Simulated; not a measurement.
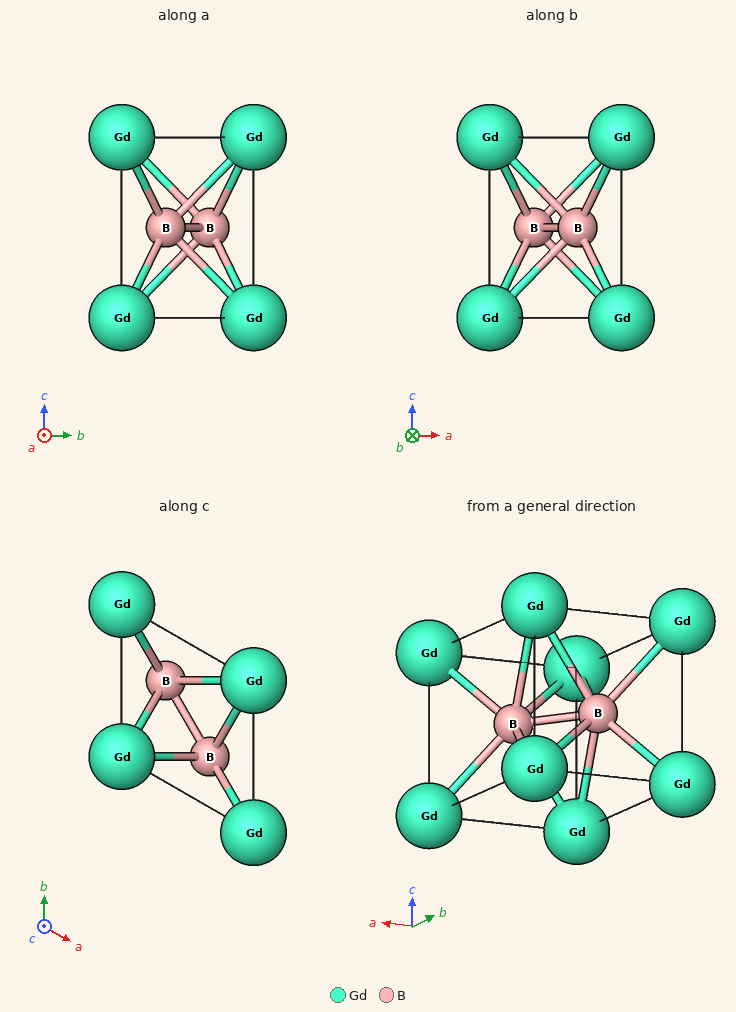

View along the a axis, along the b axis, along the c axis and from a general direction, drawn as a ball-and-stick model. The conventional unit cell is drawn as a box.

Unit-cell dimensions: a = 3.31 Å, b = 3.31 Å, c = 3.94 Å, α = 90.00°, β = 90.00°, γ = 120.00°.

Treated as bonds: B–B up to 1.95 Å, B–Gd up to 3.46 Å (cut-off distances).

What composition does the cell have?

GdB2. The cell holds 1 Gd, 2 B, counting shared atoms by their share.

Name the space group.

P6/mmm (No. 191), with Gd on 1a and B on 2d.

Structure type?

AlB₂ type.

Provenance: a structure as deposited in the Crystallography Open Database. Earlier steps of the study may have refined or changed the cell and positions. A calculation with the program used it as input.

Timing: the run behind this (3 atoms in its input) needed 31 s on one thread (processor not recorded). The program was a development build.
